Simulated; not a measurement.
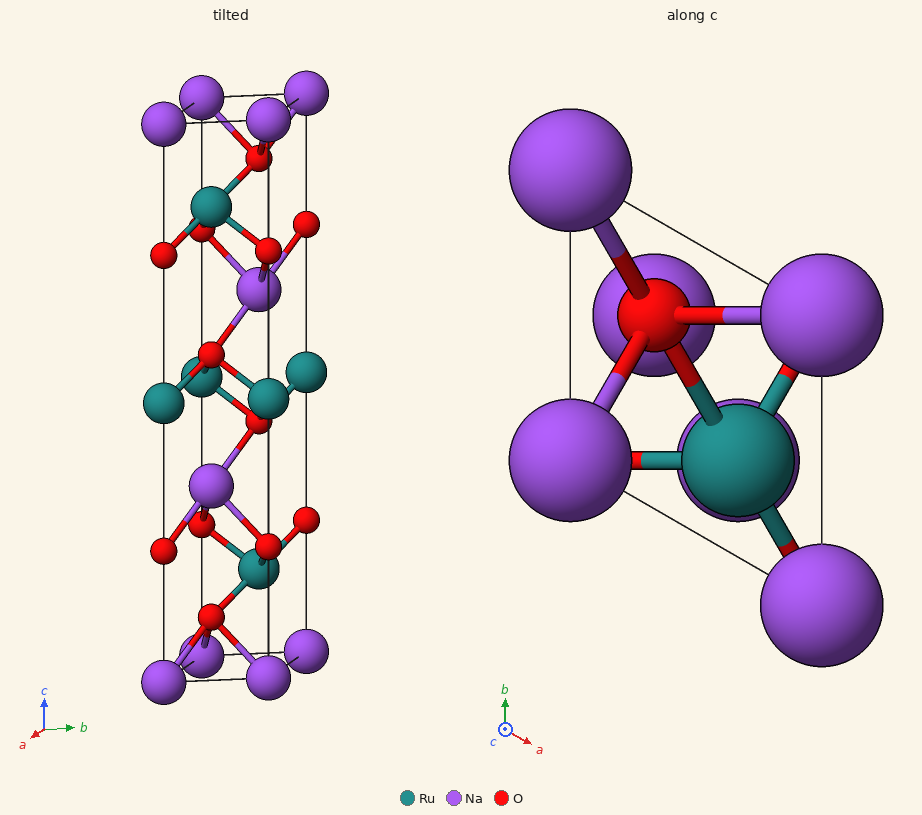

Crystal structure, ball-and-stick style, seen slightly off an axis and along the c axis. Thin lines show the conventional unit cell, with boundary atoms drawn in all their periodic places.

Cell parameters: a = 3.05 Å, b = 3.05 Å, c = 16.69 Å, α = 90.00°, β = 90.00°, γ = 120.00°.

Bonding distances used: Na–O up to 3.02 Å, O–Ru up to 2.65 Å (cut-off distances).

Read off the composition.

NaRuO2. The cell holds 3 Na, 3 Ru, 6 O, counting shared atoms by their share.

Lattice type?

Rhombohedral (trigonal R) lattice; the crystal system is trigonal.

State the space group and its number.

R-3m (No. 166), with Ru on 3b, Na on 3a and O on 6c.

What is the name of this structure type?

Α-NaFeO₂ type.

Describe the bonded network.

With all bonds counted the structure is a three-dimensional framework. Leaving out the bonds to Na, what remains is RuO2 layers parallel to (001).

What is drawn is a structure as deposited in the Crystallography Open Database, scaled to 103.7 % of the listed volume; it hasn't been relaxed. It was run through an electronic-structure code as a DFT input.

At this level of theory the cell isn't at rest (stretched, at -5 GPa), so its distances can differ from those at equilibrium, the more so the softer the solid.

Run time: the run behind this (8 atoms in its input) took 42 s of wall time on 4 threads (processor not recorded). The program was a development build.
